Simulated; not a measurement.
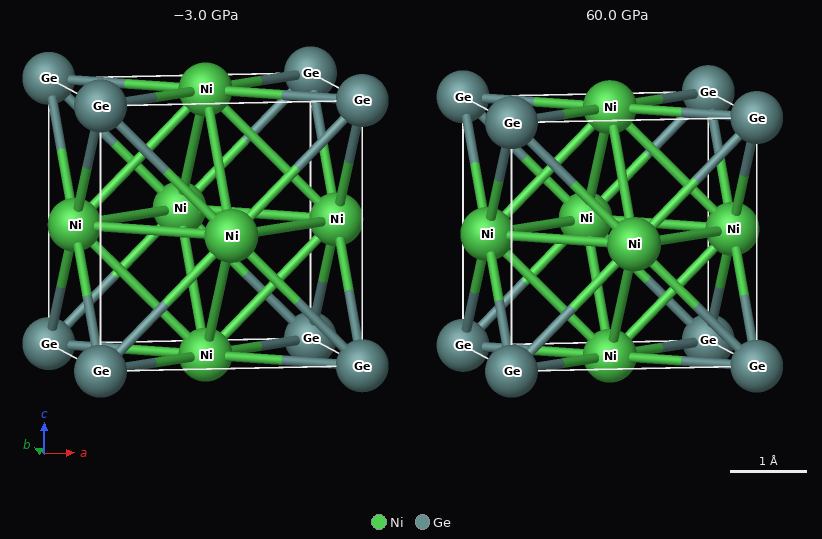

Solid Ni$_{3}$Ge (set up in Pm-3m), relaxed (cell and atoms) at several target pressures. The picture shows the first and the last member. Style: ball-and-stick. Shown: the cell of the calculation, slightly off an axis.

Computed with an electronic-structure code: DFT r2SCAN, scalar-relativistic, plane waves, PAW. (plane-wave cutoff 500 eV; k-point mesh 12 × 12 × 12; occupations gaussian; smearing width 0.1 eV; no spin polarisation; cell and atoms relaxed; force threshold 0.008 eV/Å)

| pressure (GPa) | volume (Å³/atom) | a (Å) |
| --- | --- | --- |
| −3.0 | 11.181 | 3.550 |
| 0.0 | 11.021 | 3.533 |
| 3.0 | 10.871 | 3.516 |
| 8.0 | 10.650 | 3.492 |
| 15.0 | 10.376 | 3.462 |
| 30.0 | ? | ? |
| 60.0 | 9.199 | 3.326 |

Q: Estimate the missing row from the others, and compare with the calculation.

A: Murnaghan's form V = V₀(1 + B′P/B₀)^(−1/B′), with V₀ = 11.021 Å³ from the row at zero pressure, fits the other rows with B₀ = 216 GPa and B′ = 4.45 (largest miss 0.002 Å³). At 30.0 GPa it gives 11.021 × (1 + 4.45 × 30.0/216)^(−1/4.45) = 9.891 Å³ per atom. The calculation gives 9.897 Å³/atom (a = 3.408 Å). The estimate is 0.006 Å³/atom too low. From the first member to the last: Ni–Ni 2.510 → 2.352 Å, Ge–Ni 2.510 → 2.352 Å.

The whole series:

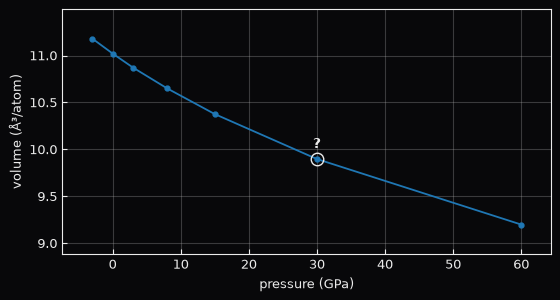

Run times: 7 of the runs behind this (inputs of 4 atoms) took 74 s to 2.1 min of wall time each (median 85 s), on one thread of AMD EPYC (Zen 3) or Arm Neoverse V2. Of these: r2SCAN cell relaxation, 2.1 min. Launch command: `dft run input.yaml --threads 1 --pin off --max-ram 2560MiB --backend cpu --events-out ev --progress --plain --runs-dir out`. The hosts were shared, and the program was a development build.
